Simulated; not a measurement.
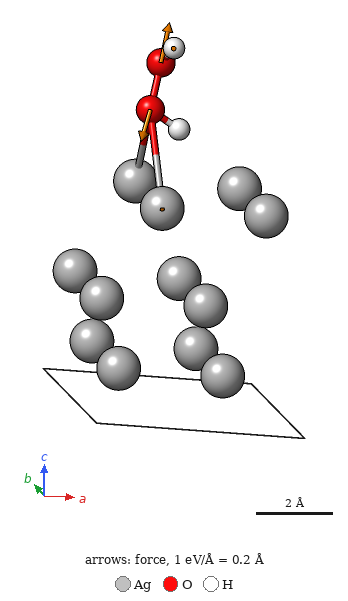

Starting geometry of a slab of composition Ag$_{6}$HO (cut from the Fm-3m phase) with the computed forces as orange arrows. A ball-and-stick model of the cell of the calculation, outlined in the plane, without the vacuum (origin shifted), seen slightly off an axis.

Case: 1 H2O2 a cell, upright, over a hollow Ag-Ag-Ag site. The slab is the (1 1 1) face of Ag with H2O2 on it. 4 atoms are held fixed.

Theory: DFT PBE+D3(BJ), scalar-relativistic, plane waves, PAW. Settings: plane-wave cutoff 420 eV; k-point mesh 4 × 4 × 1; occupations gaussian; smearing width 0.1 eV; no spin polarisation; dipole correction; atoms relaxed in a fixed cell; force threshold 0.04 eV/Å; at most 100 steps.

> What follows when this structure is relaxed?

It isn't relaxed: the largest force vector, on an O atom, is 5.58 eV/Å. The final displacements have little in common with the starting forces (cosine between the two patterns 0.04). An H atom moves most: 0.87 Å at 80° to the normal (+c side). Largest moves by element: H 0.87 Å, O 0.61 Å, Ag 0.04 Å. The lattice vectors keep their values. Among the contacts that change: Ag–O 2.749 → 3.003 Å, O–O 1.317 → 1.486 Å, Ag–O 2.759 → 2.837 Å, Ag–Ag 2.895 → 2.869 Å. Bond angles that change, for instance: O–O–H 104.8° → 99.4°, O–O–H 104.8° → 101.4°. After 11 accepted moves (13 points after the start) the energy has fallen by 0.515 eV per cell of the calculation. The largest force component goes from 5.1 to 0.037 eV/Å. The line search rejected the trial step at point 6 of the run, counted from 0. 1 step only repeated the SCF at the same geometry.

Limits of the set-up: the periodic images lie only 5.8 Å apart, so the values are limited by the cell's size.

Timing: the PBE+D3(BJ) relaxation behind this (16 atoms in its input) took 9 min of wall time on 4 threads of Arm Neoverse V1, with a peak memory of 2.6 GiB. Launch command: `dft run input.yaml --threads 4 --pin off --max-ram 10240MiB --backend cpu --events-out ev --progress --plain --runs-dir out`. The host was shared, so the time is rough. The program was a development build.
